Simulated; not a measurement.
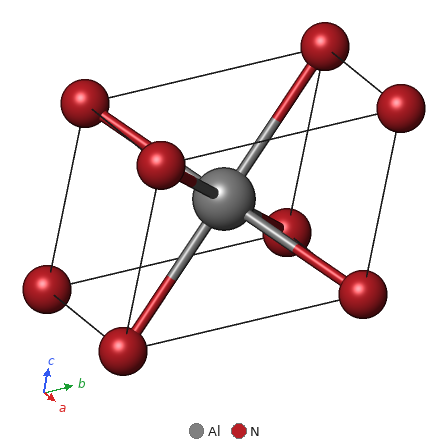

System: AlN, space group Fm-3m (No. 225). The picture shows the cell.

The given structure:
```xyz
2
Lattice="0.0000 2.0345 2.0345 2.0345 0.0000 2.0345 2.0345 2.0345 0.0000" Properties=species:S:1:pos:R:3 pbc="T T T"
Al    2.0345    2.0345    2.0345
N     0.0000    0.0000    0.0000
```

Calculation: biaxial strain in the xy plane and strain along z of a crystal, fractional coordinates fixed, by plane-wave density functional theory with PAW datasets, free energies less that of the undisturbed cell. Level: PBE, no spin polarisation.

- wave cutoff: 420 eV
- k mesh: 10×10×10
- occupations: Gaussian
- smearing width: 0.05 eV
- k shift: (0, 0, 0) (mesh steps)
- start: as given

Describe the result: the map of the energy change over strain zz and strain xx = yy. The grid: strain zz −0.03, −0.015, 0, 0.015, 0.03 ; strain xx = yy −0.03, −0.015, 0, 0.015, 0.03.

At the origin the energy is lower than all eight neighbouring grid points, so a minimum lies at or close to the given structure. The energy change is least, 0.00 meV/atom, at strain zz of 0 and strain xx = yy of 0, and largest, 60.28 meV/atom, at strain zz of −0.03 and strain xx = yy of −0.03. Near the origin the softest direction lies along strain zz, turned by about 21° so that strain xx = yy takes the opposite sign; the curvature across the valley is 4.3 times that along it.

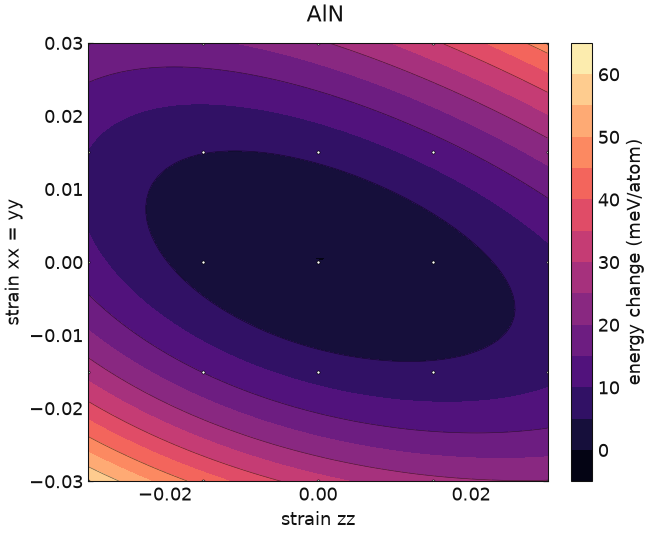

Note: reference crystal is not relaxed.

Time and hardware: 25 of the runs behind this (PBE single point; inputs of 2 atoms) took 0.53 to 1.1 s of wall time each (median 0.88 s), on one thread of AMD EPYC 7R13 (Zen 3). Launch command: `dft run input.yaml --threads 1 --pin off --max-ram 2560MiB --backend cpu --events-out ev --progress --plain --runs-dir out`. The hosts were shared, and the program was a development build.
